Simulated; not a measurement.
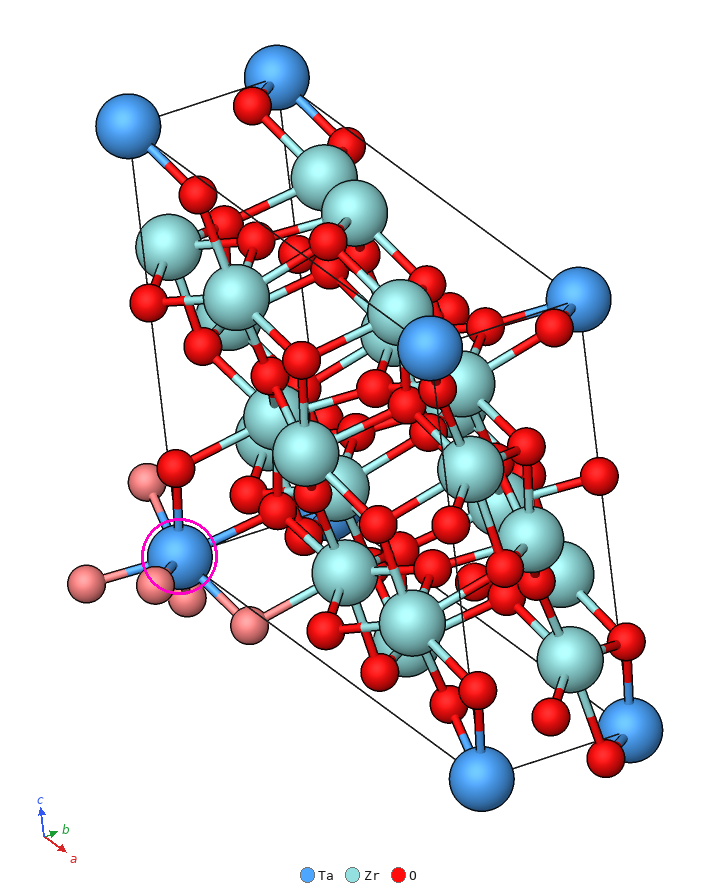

Ball-and-stick representation of a periodic structure, projected slightly off an axis. The cell (the run's own, in a reduced setting) is drawn as a box. The neighbours of the ringed atom that lie outside the box are added in fainter colours.

Connected in the drawing: O–Ta up to 3.07 Å, O–Zr up to 2.69 Å (cut-off distances).

The composition is Zr₁₅TaO₃₂.

Q: To which atoms is each Zr bonded?

A: Seven O. Some metal-metal contacts may not be counted.

Q: One atom is circled. What is it, and what surrounds it?

A: It is the only tantalum atom in the cell, bonded to seven O.

Q: In how many dimensions do the bonds extend?

A: The bonds build a three-dimensional framework.

It derives from a measured structure from the Crystallography Open Database, repeated into a supercell with a point defect put in. The atoms were relaxed in a fixed cell with the program, DFT, PBE, plane-wave PAW, scalar-relativistic, frozen cores.

At this level of theory the cell isn't at rest (compressed, at 5 GPa), so its distances can differ from those at equilibrium, the more so the softer the solid.

Timing: the run behind this (48 atoms in its input) took 2.1 min (wall time) on 4 threads of AMD EPYC 9R45 (Zen 5), with a peak memory of 4.5 GiB. Launch command: `dft run input.yaml --threads 4 --pin off --max-ram 8192MiB --backend cpu --events-out ev --progress --plain --runs-dir out`. The host was shared, so the time is rough. The program was a development build.
